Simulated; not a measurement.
System: WBr4.

Space group C2/m; not relaxed (largest force 0.5 eV/Å); spin-polarised. The cell comes from a database of computed structures, not from a measurement.

```cif
data_structure
_symmetry_space_group_name_H-M 'P 1'
_symmetry_Int_Tables_number 1
_cell_length_a 12.6383
_cell_length_b 6.9266
_cell_length_c 8.7417
_cell_angle_alpha 90.000
_cell_angle_beta 130.673
_cell_angle_gamma 90.000
_cell_volume 580.40
loop_
_atom_site_label
_atom_site_type_symbol
_atom_site_fract_x
_atom_site_fract_y
_atom_site_fract_z
_atom_site_occupancy
W1 W 0.00000 0.70694 0.00000 1
W2 W 0.50000 0.20694 0.00000 1
W3 W 0.50000 0.79306 0.00000 1
W4 W 0.00000 0.29306 0.00000 1
Br1 Br 0.97648 0.74240 0.69916 1
Br2 Br 0.47648 0.24240 0.69916 1
Br3 Br 0.02352 0.74240 0.30084 1
Br4 Br 0.52352 0.24240 0.30084 1
Br5 Br 0.52352 0.75760 0.30084 1
Br6 Br 0.02352 0.25760 0.30084 1
Br7 Br 0.47648 0.75760 0.69916 1
Br8 Br 0.97648 0.25760 0.69916 1
Br9 Br 0.78704 0.50000 0.82020 1
Br10 Br 0.28704 0.00000 0.82020 1
Br11 Br 0.21296 0.50000 0.17980 1
Br12 Br 0.71296 0.00000 0.17980 1
Br13 Br 0.68042 0.50000 0.15252 1
Br14 Br 0.18042 0.00000 0.15252 1
Br15 Br 0.31958 0.50000 0.84748 1
Br16 Br 0.81958 0.00000 0.84748 1
```

Method: DFT PBE, scalar-relativistic, plane waves, PAW.

How does the converged density differ from a superposition of free atoms?

Answer. Br–W (2.46 Å): Δρ is +0.1 e/Å³ at the midpoint, with a peak of 0.13 e/Å³ 1.0 Å from Br: bond charge of a polar bond.
W–W (2.87 Å): Δρ is +0.11 e/Å³ at the midpoint, where it peaks: a build-up of bond charge.
Over the whole cell, outside the masked cores, the largest gain, 0.13 e/Å³, lies 1.0 Å from a bromine nucleus and 1.5 Å from a tungsten one, and the largest loss lies at the edge of the masked core of W.
In all about 0.18 e an atom is rearranged against the free atoms.
Bader charges: W +1.51 and Br −0.42 to −0.33 e.

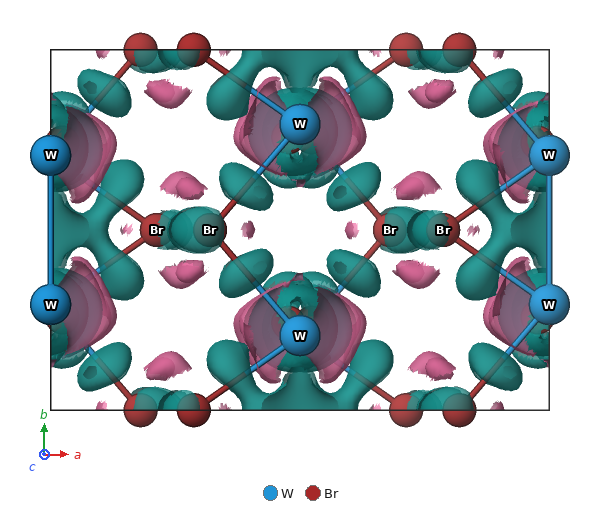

Computed deformation density: teal surfaces at +0.03 and pink ones at −0.03 e/Å³, in the conventional cell seen along the c axis (the regions close to the nuclei are left out).

Cores are masked to 1.0 Å (W) and 0.8 Å (Br).

In a PAW calculation such maps are meaningful between the atoms, not at the nuclei.

Cost: the run behind this (10 atoms in its input) took 4.2 min of wall time on 2 threads of Arm Neoverse V2. Command: `dft run input.yaml --threads 2 --pin off --max-ram 4096MiB --backend cpu --events-out ev --progress --plain --runs-dir out`. The host was shared, and the program was a development build.
